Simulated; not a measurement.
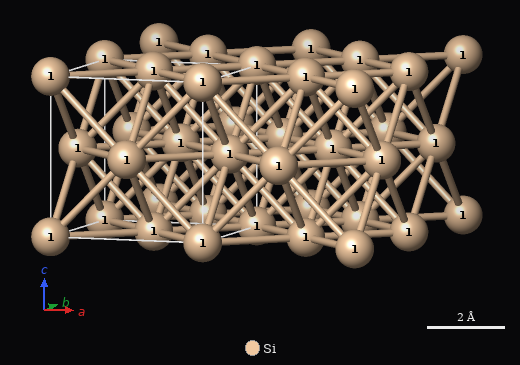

Reference structure: a symmetric starting cell of Si (made from another compound by putting Si in place of Pb). A ball-and-stick model of the conventional cell (4 times the calculation's cell), repeated 2 × 2 × 1 with one cell outlined, seen slightly off an axis. Lengths and directions refer to the drawn axes.

All numbers below come from an electronic-structure code, DFT PBEsol, scalar-relativistic, plane waves, PAW. Set-up: plane-wave cutoff 420 eV; k-point mesh 16 × 16 × 16; occupations gaussian; smearing width 0.1 eV; no spin polarisation.

The variant: All lengths are scaled by +1.5 % (volume +4.6 %), the atoms keeping their fractional coordinates. No relaxation follows. The starting cell wasn't computed here and needn't be at equilibrium, so pressure and forces aren't due to the change alone.

Input file:
```yaml
crystal:
  lattice:
    - [0.0, 2.1466325908, 2.1466325908]
    - [2.1466325908, 0.0, 2.1466325908]
    - [2.1466325908, 2.1466325908, 0.0]
  atoms:
    - { symbol: Si, position: [0.0, 0.0, 0.0] }
basis:
  ecutwfc: 420
kpoints:
  mp_grid: { grid: [16, 16, 16] }
hamiltonian:
  xc: pbesol
scf:
  occupations: { method: gaussian, width: 0.1 }
output:
  forces: true
  stress: true
  eigenvalues: true
  populations: true
```

Command:
```bash
dft run input.yaml --threads 1 --pin off --max-ram 1331MiB --backend cpu --events-out ev --progress --plain --runs-dir out
```

Predict the response.

Answer. The pressure is −15.4 GPa (not all of it need come from the change, since the unchanged cell can be under pressure at this level too). All forces vanish by symmetry. Some distances before and after: Si–Si 2.990 → 3.036 Å. The space group stays Fm-3m (No. 225).

The changed structure in the same view:

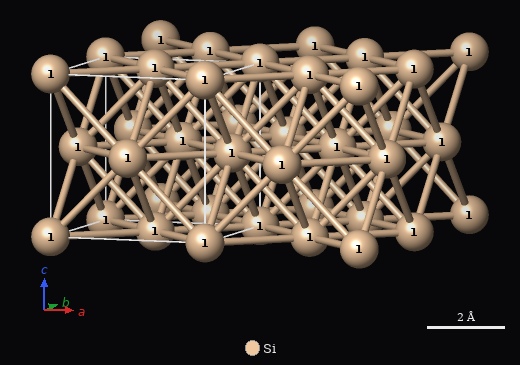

Time and hardware: the PBEsol single point behind this took 3.5 s of wall time on one thread (processor not recorded). The program was a development build.
